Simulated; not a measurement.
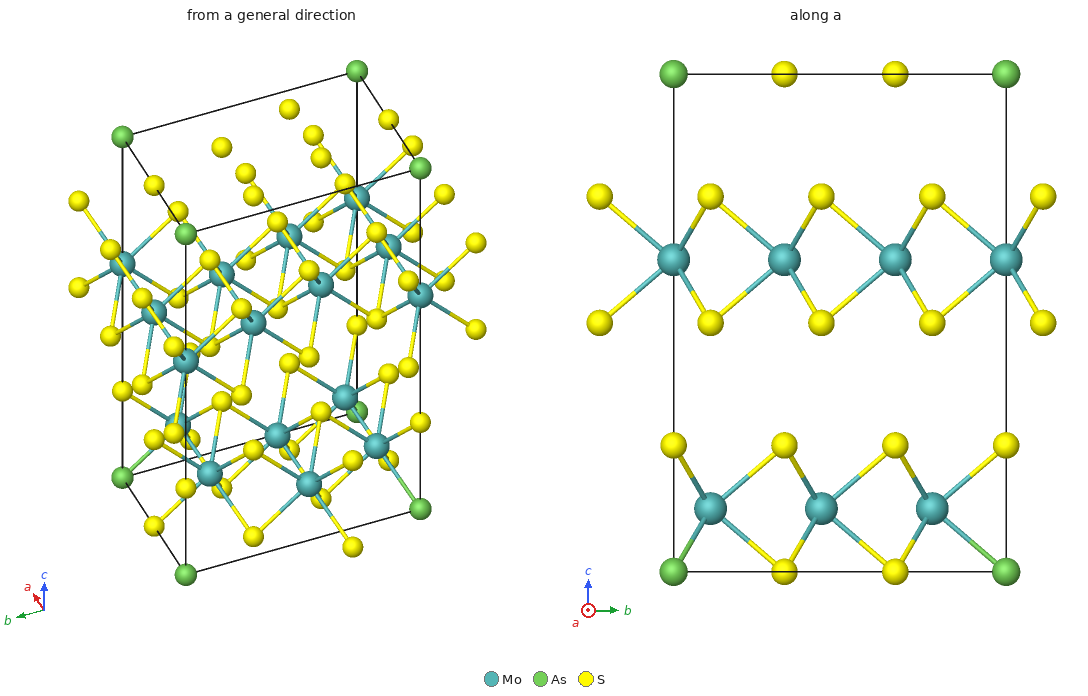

A ball-and-stick picture of a crystal structure, seen from a general direction and along the a axis. One cell (the run's own, in a reduced setting) is framed, with atoms on its boundary repeated. A few atoms beyond the faces are included.

The composition is Mo$_{12}$AsS$_{23}$.

What lies around S?

Three Mo in a trigonal pyramidal arrangement.

What kind of network do the bonds form?

The contacts within bonding distance build MoS2 and Mo6AsS11 layers parallel to (001).

Its origin is a structure as deposited in the Crystallography Open Database, repeated into a supercell with a point defect put in. Earlier steps of the study may have refined or changed the cell and positions. It went into a calculation with the program.

At this level of theory the cell isn't at rest (forces up to 3.4 eV/Å), so its distances can differ from those at equilibrium, the more so the softer the solid.

Cost: the run behind this (36 atoms in its input) took 47 s (wall time) on 4 threads of Intel Xeon 6975P-C (Granite Rapids), with a peak memory of 3.2 GiB. The host was shared, so the time is rough. The program was a development build.
